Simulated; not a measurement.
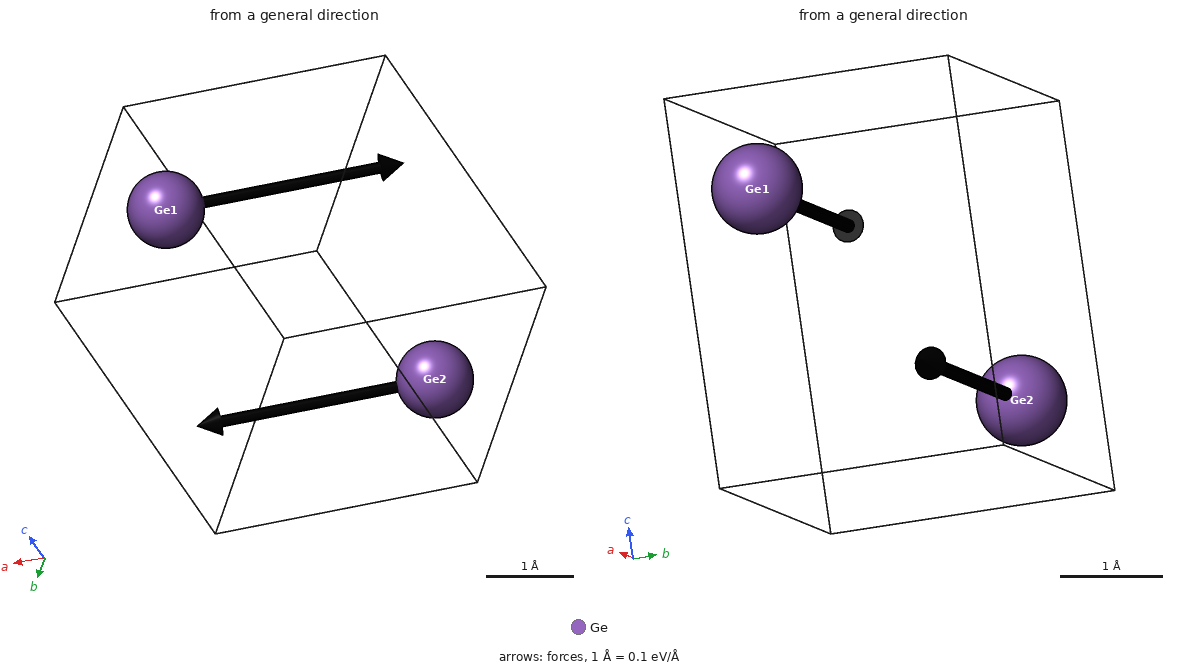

This spheres-only model is shown from two general directions. Lines trace the edges of the cell (the run's own, in a reduced setting). The arrows are the computed forces on the atoms.

System: Ge. Method used: DFT PBE, scalar-relativistic, plane waves, PAW. It ran with 420 eV cutoff, k-points about 0.17 Å⁻¹ apart, Gaussian smearing of 0.1 eV, no spin polarisation.

**Judging by the arrows, is the geometry relaxed?**

No. The atoms still feel forces of up to about 0.24 eV/Å, far above a usual threshold of 0.01 to 0.03 eV/Å.

**Which atom is furthest from force balance?**

Ge1 and Ge2, about 0.24 eV/Å.

Starting structure: a structure listed in the Materials Project. The cell was then strained or its atoms displaced on purpose. An electronic-structure calculation with the program was run on it.

The PBE single point behind this (2 atoms in its input) took 41 s of wall time on one thread (processor not recorded). Command: `dft run input.yaml --threads 1 --pin off --max-ram 1331MiB --backend cpu --events-out ev --progress --plain --runs-dir out`. The program was a development build.
